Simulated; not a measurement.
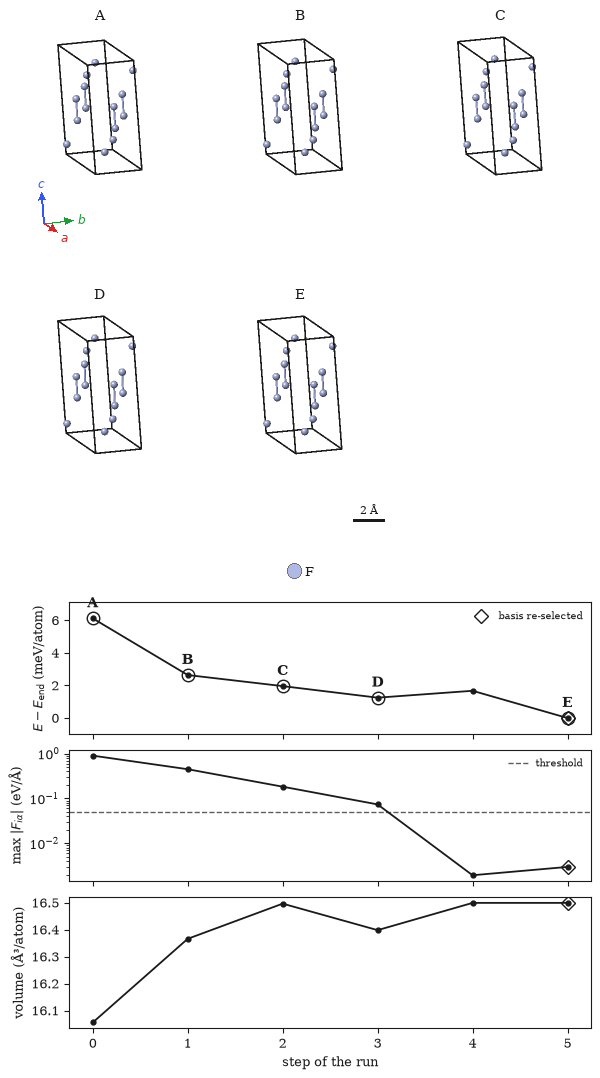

Frames of a relaxation of crystalline F (set up in C2/m) (coarse preliminary run), marked on the history of the run. The picture is a ball-and-stick view of the conventional cell (2 times the calculation's cell), seen slightly off an axis. Lengths and directions refer to the drawn axes.

These are results of DFT PBE+D3(BJ), scalar-relativistic, plane waves, PAW, not measurements.

The input:
```yaml
crystal:
  lattice:
    - [2.75, -1.64, 0.0]
    - [2.75, 1.64, 0.0]
    - [-1.53601, 0.0, 7.12002]
  atoms:
    - { symbol: F, position: [0.0504, 0.0504, 0.0996] }
    - { symbol: F, position: [0.9496, 0.9496, 0.9004] }
    - { symbol: F, position: [0.505, 0.505, 0.6] }
    - { symbol: F, position: [0.495, 0.495, 0.4] }
basis:
  ecutwfc: 420
kpoints:
  mp_grid: { grid: [8, 8, 4] }
hamiltonian:
  xc: pbe
  dispersion: d3bj
scf:
  occupations: { method: gaussian, width: 0.1 }
output:
  forces: true
  stress: true
  eigenvalues: true
relax:
  adjacent_minimum: "off"
  f_tol: 0.05
  max_steps: 80
  cell: { stress_tol: 0.5 }
```

Run as
```bash
dft run input.yaml --threads 1 --pin off --max-ram 2560MiB --backend cpu --events-out ev --progress --plain --runs-dir out
```

**What happens along the run?**

The largest moves relative to the cell, 0.050 Å, are those of F1 and F2. F2 goes along [−1 0 1]. The drawn cell changes as follows: a 5.500 → 5.514 Å (+0.3 %), b 3.280 → 3.267 Å (−0.4 %), c 7.284 → 7.492 Å (+2.9 %), β 102.2° → 102.0°; the volume changes by +2.8 %. Some distances before and after: F3–F4 1.446 → 1.416 Å, F1–F2 1.440 → 1.416 Å. The space group stays C2/m (No. 12). Over 4 accepted moves (5 points after the start) the energy falls by 6.1 meV per atom. The largest force component goes from 0.9 to 0.003 eV/Å. Pressure: −1.61 GPa at the start and 0.22 GPa at the end. The SCF was repeated once at an unchanged geometry on a basis and grid sized afresh for the cell, which shifted the energy by 1.7 meV per atom at most. The run took 26 s on 1 thread of Arm Neoverse V1, with other jobs on the host, peak memory 0.35 GiB. Energy changes below include the shifts from bases selected anew. From step 0 to 1: F atoms move most (0.03 Å), volume +1.9 %, energy −3.5 meV per atom. From step 1 to 2: F atoms move most (0.06 Å), volume +0.8 %, energy −0.7 meV per atom. From step 2 to 3: F atoms move most (0.08 Å), volume −0.6 %, energy −0.7 meV per atom. From step 3 to 5: F atoms move most (0.03 Å), volume +0.6 %, energy −1.3 meV per atom.
